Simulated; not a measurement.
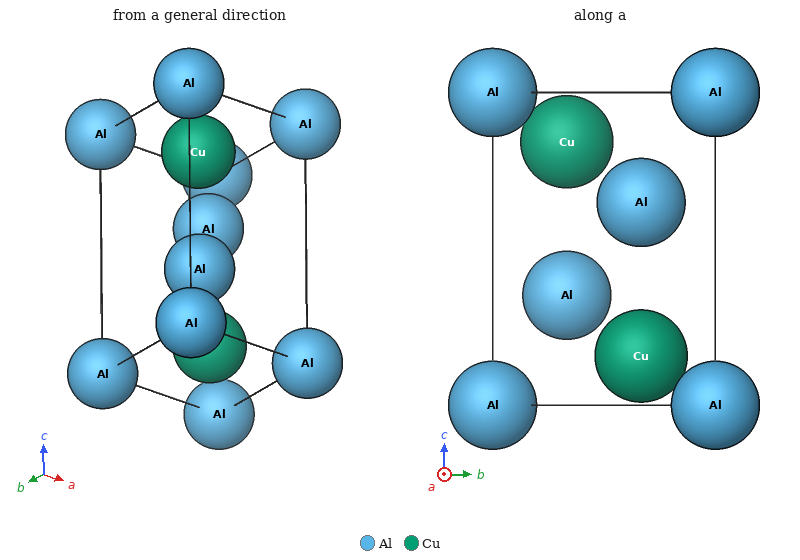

Shown here is a spheres-only view of the crystal, taken from a general direction and along the a axis. Lines trace the edges of the conventional unit cell.

Read off the composition.

Answer. Al$_{3}$Cu$_{2}$. The cell holds 3 Al, 2 Cu, counting shared atoms by their share.

Give the crystal system and centring.

Answer. Primitive triclinic.

Determine the space group.

Answer. P-1 (No. 2).

Origin of the cell: a structure listed in the Materials Project. The cell was then strained or its atoms displaced on purpose. The atoms were relaxed in a fixed cell with DFT PBEsol, scalar-relativistic, plane waves, PAW.

Time and hardware: the PBEsol relaxation behind this (5 atoms in its input) took 65 s of wall time on one thread of AMD EPYC 9R45 (Zen 5), with a peak memory of 1.1 GiB. The host was shared, and the program was a development build.
